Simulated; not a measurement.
```xyz
24
Lattice="7.3138 0.0000 0.0000 0.0000 7.3138 0.0000 0.0000 0.0000 7.3138" Properties=species:S:1:pos:R:3 pbc="T T T"
Ce    3.6569    0.0000    0.0000
Ce    0.0000    3.6569    0.0000
Ce    0.0000    0.0000    3.6569
Ce    3.6569    3.6569    3.6569
Ce    5.4854    1.8285    1.8285
Ce    1.8285    5.4854    1.8285
Ce    1.8285    1.8285    5.4854
Ce    5.4854    5.4854    5.4854
Ni    0.9142    0.9142    0.9142
Ni    4.5711    4.5711    0.9142
Ni    4.5711    0.9142    4.5711
Ni    0.9142    4.5711    4.5711
Ni    0.9142    2.7427    2.7427
Ni    4.5711    6.3996    2.7427
Ni    4.5711    2.7427    6.3996
Ni    0.9142    6.3996    6.3996
Ni    2.7427    2.7427    0.9142
Ni    6.3996    6.3996    0.9142
Ni    6.3996    2.7427    4.5711
Ni    2.7427    6.3996    4.5711
Ni    2.7427    0.9142    2.7427
Ni    6.3996    4.5711    2.7427
Ni    6.3996    0.9142    6.3996
Ni    2.7427    4.5711    6.3996
```

Space group Fd-3m; computed pressure about −5 GPa in this cell; computed without spin polarisation; no Hubbard U on the f states and no spin–orbit coupling.

Method: DFT, PAW plane waves, PBE.

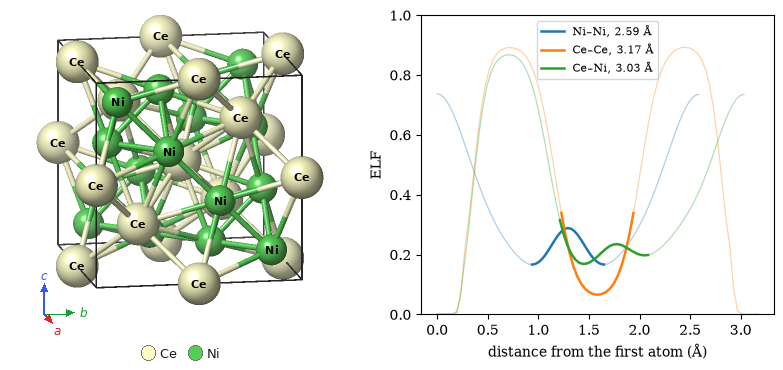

CeNi₂. ELF along straight lines between neighbouring atoms. Thin, pale parts lie inside the atomic spheres. The structure is drawn too.

Core electrons are frozen (PAW), and the valence fields are smoothed inside the atomic spheres.

> What can be read from the curves?

Ni–Ni (2.59 Å): the ELF is about 0.30 at the midpoint: no localised pair shows between them.
Ce–Ce (3.17 Å): the ELF is about 0.05 at the midpoint; no localised pair shows between them.
Ce–Ni (3.03 Å): the ELF is about 0.20 at the midpoint: no localised pair shows between them.

Time and hardware: the run behind this (6 atoms in its input) took 31 s of wall time on one thread (processor not recorded). The program was a development build.
